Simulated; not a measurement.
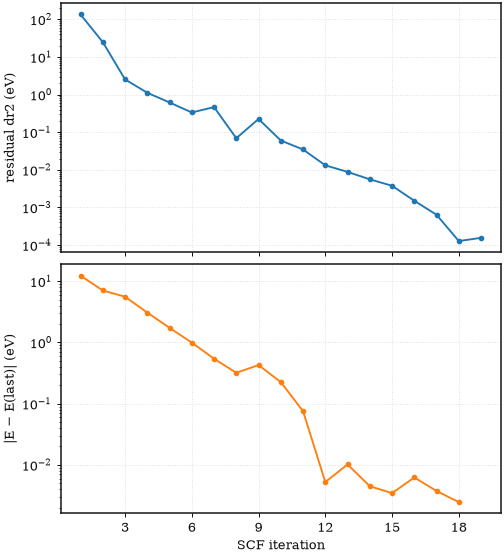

The plot shows the SCF iterations of a calculation: density residual dr2, distance of the Harris–Foulkes energy from its last value. dr2 is the charge part; the magnetisation has a residual of its own.

CuSe (12 atoms in the cell), run with an electronic-structure code.

```
crystal:
  lattice:
    - [3.9854137326, 0.0, 0.0]
    - [-1.9927068663, 3.451469537, 0.0]
    - [0.0, 0.0, 17.3531392676]
  atoms:
    - { symbol: Cu, position: [0.6666666667, 0.3333333333, 0.25], spin: -4.0 }
    - { symbol: Cu, position: [0.3333333333, 0.6666666667, 0.75], spin: 0.5 }
    - { symbol: Cu, position: [0.6666666667, 0.3333333333, 0.6078758033], spin: 0.5 }
    - { symbol: Cu, position: [0.3333333333, 0.6666666667, 0.1078758033], spin: 0.5 }
    - { symbol: Cu, position: [0.3333333333, 0.6666666667, 0.3921241967], spin: -4.0 }
    - { symbol: Cu, position: [0.6666666667, 0.3333333333, 0.8921241967], spin: -2.0 }
    - { symbol: Se, position: [0.6666666667, 0.3333333333, 0.75], spin: 2.0 }
    - { symbol: Se, position: [0.3333333333, 0.6666666667, 0.25], spin: -4.0 }
    - { symbol: Se, position: [0.0, 0.0, 0.5692810348], spin: 4.0 }
    - { symbol: Se, position: [0.0, 0.0, 0.0692810348], spin: 1.0 }
    - { symbol: Se, position: [0.0, 0.0, 0.4307189652], spin: 0.5 }
    - { symbol: Se, position: [0.0, 0.0, 0.9307189652], spin: 2.0 }
basis:
  ecutwfc: 500
kpoints:
  mp_grid: { grid: [12, 12, 4] }
hamiltonian:
  xc: r2scan
scf:
  occupations: { method: fermi_dirac, width: 0.01 }
output:
  forces: true
  eigenvalues: true
  stress: true
magnetization:
  spin_polarized: true
```

Run as:
```bash
dft run input.yaml --threads 4 --pin off --max-ram 10240MiB --backend cpu --events-out ev --progress --plain --runs-dir out
```

> How did this run end?

It did not finish: the time limit cut it off after 19 iterations. The residual comes down slowly and unevenly, and has reached only 1.6 × 10⁻⁴ when the run stops. The program keeps the magnetisation out of the quasi-Newton mixer until iteration 7 and then restarts the mixer with it. From the first spectrum the program read the system as a metal and chose the Kerker preconditioner.

The run behind this (12 atoms in its input) was stopped at its time limit after 2.5 min of wall time on 4 threads of Intel Xeon 6975P-C (Granite Rapids), with a peak memory of 4.3 GiB. The host was shared, so the time is rough. The program was a development build.
